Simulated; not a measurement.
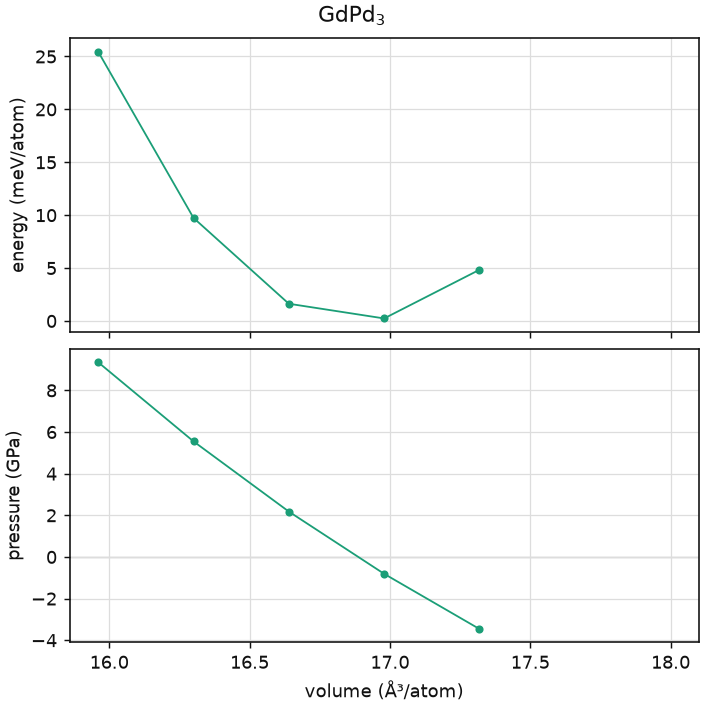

The picture above shows the energy and pressure against volume for GdPd₃, space group Pm-3m (No. 221).

The given structure:
```cif
data_structure
_symmetry_space_group_name_H-M 'P 1'
_symmetry_Int_Tables_number 1
_cell_length_a 4.0800
_cell_length_b 4.0800
_cell_length_c 4.0800
_cell_angle_alpha 90.000
_cell_angle_beta 90.000
_cell_angle_gamma 90.000
_cell_volume 67.92
loop_
_atom_site_label
_atom_site_type_symbol
_atom_site_fract_x
_atom_site_fract_y
_atom_site_fract_z
_atom_site_occupancy
Gd1 Gd 0.00000 0.00000 0.00000 1
Pd1 Pd 0.50000 0.50000 0.00000 1
Pd2 Pd 0.50000 0.00000 0.50000 1
Pd3 Pd 0.00000 0.50000 0.50000 1
```

Calculation: plane-wave DFT, collinear spins; energies at scaled volumes of the given cell, shape and fractions fixed, counted from the fit's minimum, third-order Birch-Murnaghan fit. Level: PBEsol, collinear spin.

```csv
setting,value
k mesh,7×7×7
occupations,Fermi–Dirac
smearing width,0.05 eV
potentials,built-in PAW
wave cutoff,420 eV
density cutoff,1680 eV
```

The points at volume 17.66 Å³/atom and 18.00 Å³/atom are left out of the plot. What values does the calculation give there?

```csv
volume (Å³/atom),energy (meV/atom),pressure (GPa)
17.66,14.73,-5.82
18.00,29.32,-7.90
```

The PBEsol equation of state behind this (4 atoms in its input) took 61 s on 2 threads of Arm Neoverse V1. The host was shared with other jobs. The program was a development build.
